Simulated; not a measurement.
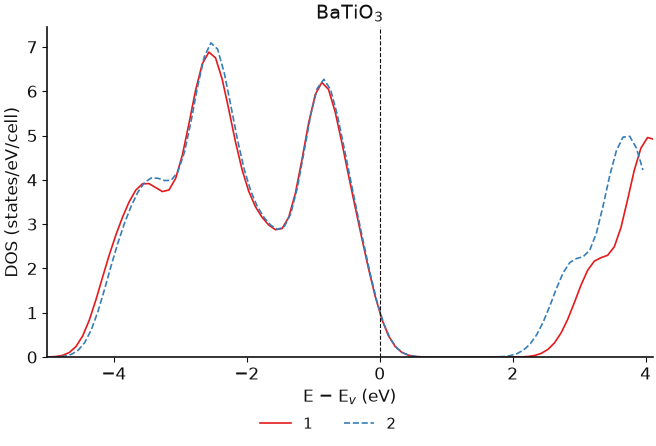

Total densities of states of BaTiO3, space group Amm2 (No. 38), 5 atoms in the primitive cell, relaxed with r2SCAN (a = 3.96 Å, b = 4.05 Å, c = 4.05 Å, α = 89.67°, β = 90.00°, γ = 90.00°), by two methods on the same cell. The DOS curves are built from the levels of the k mesh with Gaussians 0.55 eV wide, which also blur the band edges; ripples of that width can come from the mesh. Each is counted from its own valence-band top.

Which curve is which? The methods: r2SCAN, PBE.

1 is r2SCAN; 2 is PBE. r2SCAN gives a gap of 2.66 eV and PBE gives a gap of 2.29 eV.

Settings. r2SCAN: built-in PAW set, no spin polarisation, no spin-orbit coupling, 6×6×6 k mesh, 500 eV cutoff, fixed occupations. PBE: built-in PAW set, no spin polarisation, no spin-orbit coupling, 6×6×6 k mesh, 420 eV cutoff, Fermi-Dirac smearing of 0.02 eV.

Gaps are the smallest over all k points computed. LDA, GGA and most meta-GGA functionals understate gaps. r2SCAN: the PAW data sets were made with another functional.

Wall times with 5 atoms in the input: PBE single point, 3.7 s; r2SCAN single point, 7.1 s. They ran on 4 threads of Arm Neoverse V1. This isn't a like-for-like benchmark. The hosts were shared, so the times are rough. The program was a development build.
